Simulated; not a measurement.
# LiMnO2: energy against volume, part 2 of 2

Aim, for LiMnO2: follow the energy without spin against volume.

DFT PBE+U, scalar-relativistic, plane waves, PAW. Earlier steps stand in the parts before.

## (9) V/V0 = 1.1, start: no spin polarisation

The input, input.yaml:

```yaml
crystal:
  lattice:
    - [2.8081845306, -1.4502887815, 0.0]
    - [2.8081845306, 1.4502887815, 0.0]
    - [-2.4441178663, 0.0, 4.9614021389]
  atoms:
    - { symbol: Li, position: [0.5, 0.5, 0.5] }
    - { symbol: Mn, position: [0.0, 0.0, 0.0] }
    - { symbol: O, position: [0.72637246, 0.72637246, 0.23376538] }
    - { symbol: O, position: [0.27362754, 0.27362754, 0.76623462] }
basis:
  ecutwfc: 420
kpoints:
  mp_grid: { grid: [12, 12, 6] }
hamiltonian:
  xc: pbe
  hubbard: { sites: [{ species: Mn, l: d, u_eff: 3.9 }] }
scf:
  occupations: { method: gaussian, width: 0.02 }
output:
  forces: true
  stress: true
  eigenvalues: true
  write_density: true
  write_potential: true
  elf: true
  volumetric_format: npy
```

Command:

```bash
dft run input.yaml --threads 1 --pin off --max-ram 2560MiB --backend cpu --events-out ev --progress --plain --runs-dir out
```

The log of the run:

```text
Warning: RAYON_NUM_THREADS=1 ignored (pool sized by the plan → 1); use --threads N
Li: projections on atomic orbitals take those of the free atom 1s2 2s1, of charge +0.00 (hamiltonian.pseudopotentials.projection_atoms); the dataset's partial waves leave at most 8.9e-11 of an orbital's norm unspanned inside its sphere
Mn: projections on atomic orbitals take those of the free atom [Ne] 3s2 3p6 3d5 4s2, of charge +0.00 (hamiltonian.pseudopotentials.projection_atoms); the dataset's partial waves leave at most 9.0e-7 of an orbital's norm unspanned inside its sphere
O: projections on atomic orbitals take those of the free atom [He] 2s2 2p4, of charge +0.00 (hamiltonian.pseudopotentials.projection_atoms); the dataset's partial waves leave at most 1.9e-8 of an orbital's norm unspanned inside its sphere
Engine: dft, x86_64-unknown-linux-gnu
Pseudopotentials: kind: paw
Pseudopotential: Li, paw, valence charge 3, recommended cutoff 420 eV (normal), Li.paw
Pseudopotential: Mn, paw, valence charge 15, recommended cutoff 420 eV (normal), Mn.paw
Pseudopotential: O, paw, valence charge 6, recommended cutoff 420 eV (normal), O.paw
Functional definition: PBE
  parameter kappa = 0.804
  parameter beta = 0.06672455060314922
  exchange = pbe_x(kappa = kappa, mu = beta*pi^2/3)
  correlation = pbe_c(beta = beta)
Crystal: 4 atoms, lattice volume = 40.412 Å³
Basis set: ecut = 420 eV, 787 PW (Γ), exchange–correlation on 48×48×80 points (8 copies of the dense FFT grid, shifted against one another)
Bands: 19, of which v1, the nominal top of the filled ones, is band 15 counted from 1 (14 counted from 0)
Symmetry: 4 space group operations
Space group: C2/m (ITA 12), of the structure as read, at distance tolerance 3.4e-5 Å
k-points: 242 of 864
Non-local potential: Li, projectors of the file, l = 0: 3, l = 1: 2, l = 2: 1
Non-local potential: Mn, projectors of the file, l = 0: 3, l = 1: 2, l = 2: 3, l = 3: 1
Non-local potential: O, projectors of the file, l = 0: 2, l = 1: 2, l = 2: 1
PAW form: soft (Blöchl's): semilocal exchange-correlation on the pseudo side does not see the compensation charge
PAW one-centre angular grid: Li, 110 points (default); XC on 64 Gauss nodes
PAW one-centre angular grid: Mn, 590 points (default); XC on 64 Gauss nodes
PAW one-centre angular grid: O, 110 points (default); XC on 64 Gauss nodes
Initial density: superposition of atomic densities (chi_scale 0.1, normalization cell, long waves of neutral atoms under a Hubbard term (reshape's long-wave potential 0.16 eV rms, cloud 2.05 Å wide))
Initial wavefunctions: pseudopotential atomic-orbital guess
Functional: x = pbe(κ = 0.804, μ = 0.2195149727645171), c = pbe(β = 0.06672455060314922)
SCF iter   1: F=—  HF=-5242.469932 eV  |F-HF|=—  |Δ(HF+E_count)|=         —  Δρ=5.57e-1  dr2=1.36e2  ethr=3.10e-3  ⟨swp⟩=3.7  Hψ=18014  notcnv=0
preconditioner: auto → Kerker (q_TF=auto, 2.596 Å⁻¹)  [metal: Δε(μ)=0.003 eV  Ē_g=8.210 eV  σ=0.020 eV  W_gap=0.08  n_scr=16 (ndim 8)  ℏωp=26.1 eV  f_vac=0.000  D(μ)=4.89/eV (n_scr^D=70)]
SCF iter   2: F=—  HF=-5253.720287 eV  |F-HF|=—  |Δ(HF+E_count)|=    1.13e1  Δρ=5.50e-1  dr2=1.03e2  ethr=3.10e-3  ⟨swp⟩=6.3  Hψ=17815  notcnv=0  defer=72
SCF iter   3: F=—  HF=-5236.942572 eV  |F-HF|=—  |Δ(HF+E_count)|=    1.68e1  Δρ=2.18e-1  dr2=1.61e1  ethr=3.10e-3  ⟨swp⟩=4.1  Hψ=13228  notcnv=0  defer=56
SCF iter   4: F=—  HF=-5235.547556 eV  |F-HF|=—  |Δ(HF+E_count)|=    1.40e0  Δρ=9.31e-2  dr2=3.35e0  ethr=3.10e-3  ⟨swp⟩=4.1  Hψ=13056  notcnv=0  defer=13
SCF iter   5: F=—  HF=-5235.439829 eV  |F-HF|=—  |Δ(HF+E_count)|=   1.08e-1  Δρ=4.17e-2  dr2=2.01e-1  ethr=3.10e-3  ⟨swp⟩=2.5  Hψ=8439  notcnv=0
SCF iter   6: F=—  HF=-5235.648673 eV  |F-HF|=—  |Δ(HF+E_count)|=   2.09e-1  Δρ=4.39e-2  dr2=3.51e-1  ethr=6.71e-4  ⟨swp⟩=2.6  Hψ=9766  notcnv=0
SCF iter   7: F=—  HF=-5235.941337 eV  |F-HF|=—  |Δ(HF+E_count)|=   2.93e-1  Δρ=2.70e-2  dr2=2.29e-1  ethr=6.71e-4  ⟨swp⟩=3.3  Hψ=9222  notcnv=0
SCF iter   8: F=—  HF=-5235.998506 eV  |F-HF|=—  |Δ(HF+E_count)|=   5.72e-2  Δρ=2.39e-2  dr2=2.21e-1  ethr=6.71e-4  ⟨swp⟩=2.0  Hψ=7482  notcnv=0
SCF iter   9: F=—  HF=-5235.978810 eV  |F-HF|=—  |Δ(HF+E_count)|=   1.97e-2  Δρ=1.43e-2  dr2=4.54e-2  ethr=6.71e-4  ⟨swp⟩=2.2  Hψ=5905  notcnv=0
SCF iter  10: F=—  HF=-5235.966698 eV  |F-HF|=—  |Δ(HF+E_count)|=   1.21e-2  Δρ=1.50e-2  dr2=2.77e-2  ethr=1.51e-4  ⟨swp⟩=2.1  Hψ=10872  notcnv=0
SCF iter  11: F=—  HF=-5236.009482 eV  |F-HF|=—  |Δ(HF+E_count)|=   4.28e-2  Δρ=4.88e-3  dr2=3.96e-3  ethr=9.23e-5  ⟨swp⟩=2.4  Hψ=9390  notcnv=0
SCF iter  12: F=—  HF=-5236.018122 eV  |F-HF|=—  |Δ(HF+E_count)|=   8.64e-3  Δρ=2.25e-3  dr2=5.07e-4  ethr=1.32e-5  ⟨swp⟩=2.5  Hψ=10397  notcnv=0
SCF iter  13: F=—  HF=-5236.020174 eV  |F-HF|=—  |Δ(HF+E_count)|=   2.05e-3  Δρ=1.25e-3  dr2=2.72e-4  ethr=1.69e-6  ⟨swp⟩=2.0  Hψ=9363  notcnv=0
SCF iter  14: F=—  HF=-5236.021332 eV  |F-HF|=—  |Δ(HF+E_count)|=   1.16e-3  Δρ=6.52e-4  dr2=5.69e-5  ethr=9.08e-7  ⟨swp⟩=2.1  Hψ=9215  notcnv=0
SCF iter  15: F=—  HF=-5236.021448 eV  |F-HF|=—  |Δ(HF+E_count)|=   1.17e-4  Δρ=7.51e-4  dr2=7.99e-5  ethr=1.90e-7  ⟨swp⟩=2.1  Hψ=9316  notcnv=0
SCF iter  16: F=—  HF=-5236.021574 eV  |F-HF|=—  |Δ(HF+E_count)|=   1.26e-4  Δρ=1.42e-4  dr2=2.78e-6  ethr=1.90e-7  ⟨swp⟩=2.0  Hψ=8952  notcnv=0
SCF iter  17: F=—  HF=-5236.021577 eV  |F-HF|=—  |Δ(HF+E_count)|=   2.63e-6  Δρ=5.19e-5  dr2=5.15e-7  ethr=9.25e-9  ⟨swp⟩=2.0  Hψ=8006  notcnv=0
SCF iter  18: F=-5236.021578 eV  HF=-5236.021578 eV  |F-HF|=3.09e-8  |Δ(HF+E_count)|=   1.61e-6  Δρ=1.63e-5  dr2=4.80e-8  ethr=3.33e-10  ⟨swp⟩=6.8  Hψ=34337  notcnv=0
SCF 1 converged in 18 iterations: F = -5236.021578 eV  dr2 = 4.80e-8
SCF converged after 18 iterations
Free energy (F): -5236.021578 eV
Harris-Foulkes:  -5236.021578 eV  (|F-HF|=3.09e-8)
Internal energy: -5236.021578 eV  (E = F + TS)
E sigma→0 (E₀):  -5236.021578 eV
Fermi energy:    8.182213 eV
--- Per-component energies (eV) ---
  E_band       = -419.222515
  E_kinetic    = 668.411843
  E_local      = -3314.134274  (includes V_loc(G=0)·N_el)
  E_nonlocal   = 303.839009
  E_hartree    = 1325.418379
  E_xc         = -269.957817
  E_vxc        = -344.851083  (∫ρ·V_xc dr)
  E_hubbard    = 2.039493  (on-site DFT+U / exact-exchange correction)
  E_vhub       = -6.253416  (the Hubbard potential's part of the band-sum identity)
  E_paw        = -1634.001381  (= ΣΔE_a)
  E_vpaw       = -377.073390  (= ΣTr[D̂ρ^β])
  E_aug_tail   = 0.004820  (compensation charges beyond the density's cutoff)
  E_ewald      = -2317.641649
  E_smearing   = -0.000000  (= −TS)
  E_closure    = -0.000000  (closes the sum)
  Σ components = -5236.021578   (vs F -5236.021578, Δ=0.00e0)
--- Forces (eV/Å), atoms counted from 1 ---
  atom   1  Li    -0.00000000    -0.00000000     0.00000000
  atom   2  Mn    -0.00000000     0.00000000     0.00000000
  atom   3  O      0.65229843    -0.00000000    -1.12290585
  atom   4  O     -0.65229843     0.00000000     1.12290585
  max |Σ_I F_I| component: 8.28e-30 eV/Å
--- Stress (GPa, compression-positive) ---
      -17.797511       0.000000       5.626161
        0.000000     -16.110869       0.000000
        5.626086      -0.000000     -14.586207
  P = ⅓ Tr σ = -16.1649 GPa (-161.649 kbar)
--- Band table (eV; the first three rows and the last of 242) ---
  k-point 0: bands = ["-71.6298", "-40.8634", "-40.4913", "-39.6430", "-36.4826", "-10.4536", "-9.3552", "2.4931", "4.0349", "4.2945", "5.6839", "6.2514", "6.2709", "6.2885", "6.4841", "8.8773", "9.9033", "10.9447", "12.6417"]
  k-point 1: bands = ["-71.6299", "-40.8635", "-40.4913", "-39.6430", "-36.4826", "-10.4195", "-9.4017", "2.6588", "4.0429", "4.3014", "5.6827", "6.0043", "6.2387", "6.2744", "6.4327", "8.8795", "9.9546", "10.9451", "12.8825"]
  k-point 2: bands = ["-71.6300", "-40.8635", "-40.4913", "-39.6430", "-36.4827", "-10.3407", "-9.5050", "3.0814", "4.0593", "4.3206", "5.3369", "5.6808", "6.2131", "6.2833", "6.3771", "8.8692", "10.0356", "10.9461", "13.4427"]
  k-point 241: bands = ["-71.6259", "-40.8580", "-40.4997", "-39.6912", "-36.4730", "-9.7266", "-9.2752", "2.1659", "3.4838", "3.7726", "3.7737", "5.4432", "5.8023", "6.4666", "6.9687", "8.9394", "10.3254", "10.7626", "16.2100"]
Occupation matrices written to <dir>
```

It took 14 s on 1 thread of AMD EPYC 9R45 (Zen 5), shared host; peak memory 0.56 GiB.

Axes a, b and c in the maps are those of this run's conventional cell (a, b, c = 5.616, 2.901, 5.531 Å).

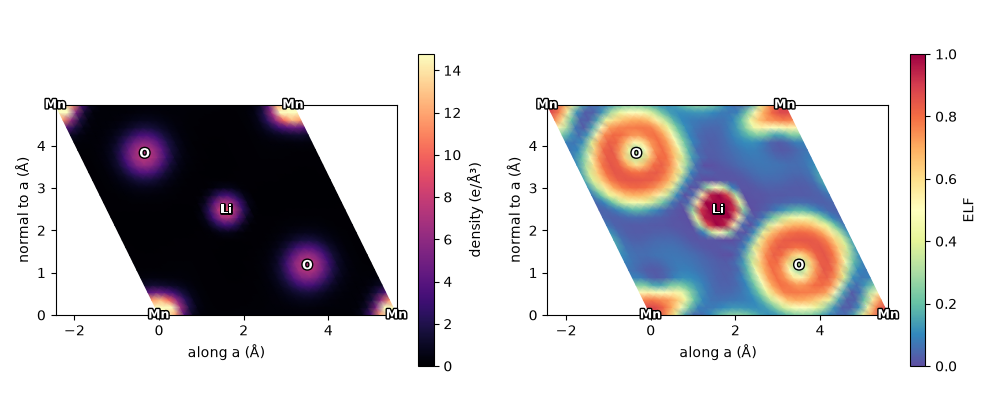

Density (left) and ELF (right) in a lattice plane of the grid's cell (edges 5.62 and 5.53 Å, at 0.000 of the third edge), which holds Li and Mn and O. Only atoms in the plane are labelled; the density scale stops at 14.77 e/Å³. Both are smooth fields of the valence electrons: close to the nuclei they are not physical.

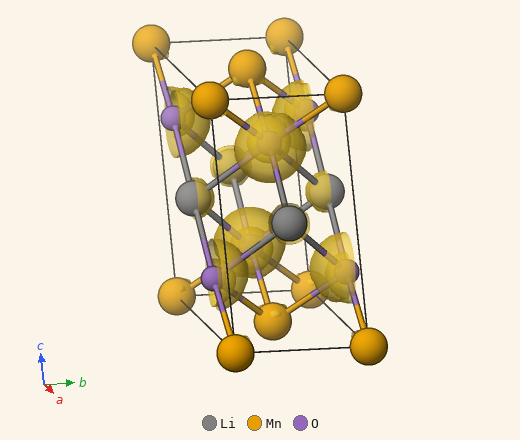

Surface of ELF = 0.78, drawn in one cell.

The highest ELF values outside the cores: 0.85 beside O, off the lines to its neighbours, 0.7 Å from O; 0.84 in the shell around O, 0.6 Å from O.

This run gives -1309.0054 eV/atom at zero smearing, pressure -16.16 GPa, largest force 1.299 eV/Å and a gap of 1.36 eV on the mesh.

## (10) V/V0 = 1.18, start: no spin polarisation

input.yaml: that of step 9 with these lines changed.

```diff
@@ -2,5 +2,5 @@
   lattice:
-    - [2.8081845306, -1.4502887815, 0.0]
-    - [2.8081845306, 1.4502887815, 0.0]
-    - [-2.4441178663, 0.0, 4.9614021389]
+    - [2.8746749862, -1.4846278218, 0.0]
+    - [2.8746749862, 1.4846278218, 0.0]
+    - [-2.5019881768, 0.0, 5.0788751487]
   atoms:
@@ -23,5 +23 @@
   eigenvalues: true
-  write_density: true
-  write_potential: true
-  elf: true
-  volumetric_format: npy
```

Command:

```bash
dft run input.yaml --threads 1 --pin off --max-ram 2560MiB --backend cpu --events-out ev --progress --plain --runs-dir out
```

The log of the run, cut to the lines that bear on the results:

```text
[...]
SCF converged after 23 iterations
Free energy (F): -5235.669877 eV
[...]
E sigma→0 (E₀):  -5235.669877 eV
Fermi energy:    7.207128 eV
[...]
--- Forces (eV/Å), atoms counted from 1 ---
  atom   1  Li     0.00000000     0.00000000     0.00000000
  atom   2  Mn     0.00000000     0.00000000     0.00000000
  atom   3  O      0.35186708     0.00000000    -1.53812629
  atom   4  O     -0.35186708     0.00000000     1.53812629
[...]
--- Stress (GPa, compression-positive) ---
      -21.002807       0.000000       2.328972
        0.000000     -23.922059       0.000000
        2.328985       0.000000     -20.350345
  P = ⅓ Tr σ = -21.7584 GPa (-217.584 kbar)
--- Band table (eV; the first three rows and the last of 242) ---
  k-point 0: bands = ["-72.6199", "-41.8186", "-41.4658", "-40.6718", "-37.4574", "-10.9493", "-9.9999", "1.9867", "3.4198", "3.6606", "4.7128", "5.3071", "5.4647", "5.5150", "5.7232", "7.9227", "8.8529", "9.7473", "11.2518"]
[...]
Occupation matrices written to <dir>
```

Wall time 15 s (1 thread of AMD EPYC 9R45 (Zen 5), shared host); peak memory 0.61 GiB.

Result: -1308.9175 eV/atom at zero smearing, pressure -21.76 GPa, largest force 1.578 eV/Å and a gap of 1.37 eV on the mesh.

## (11) Summary: the volume

The cell is scaled evenly at fixed fractional positions; V0 is the volume of the base cell. Start: no spin polarisation.

```tsv
V/V0	energy above the lowest (meV/atom)	pressure (GPa)
0.80	207	50.1
0.86	77.0	27.0
0.92	14.1	10.5
0.96	0.00	2.1
1.00	3.09	-4.6
1.04	20.0	-10.0
1.10	65.6	-16.2
1.18	154	-21.8
```

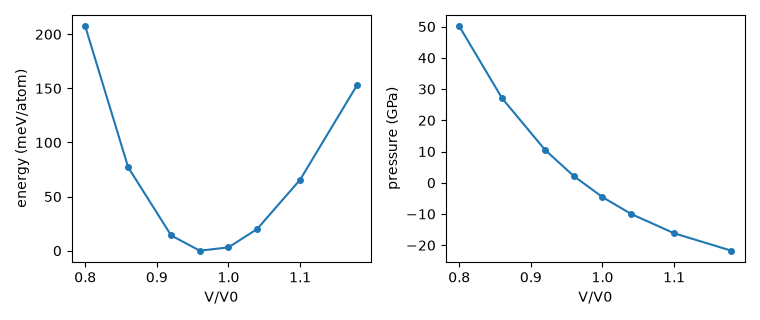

Energy above the lowest point and pressure against volume.

## (12) Summary of results

The summary covers parts 1 to 2.

| quantity | value |
| --- | --- |
| lowest point, start “no spin polarisation” | V/V0 = 0.96 |

In words: For the start “no spin polarisation” the lowest point lies at V/V0 = 0.96. The pressure passes through zero near V/V0 = 0.973, about 8.93 Å³/atom. The base cell is magnetic, so this curve without spin is not the ground state's. The listed cell is far from this method's equilibrium (7.9 GPa, forces up to 0.35 eV/Å), so its values are not those of the relaxed crystal.
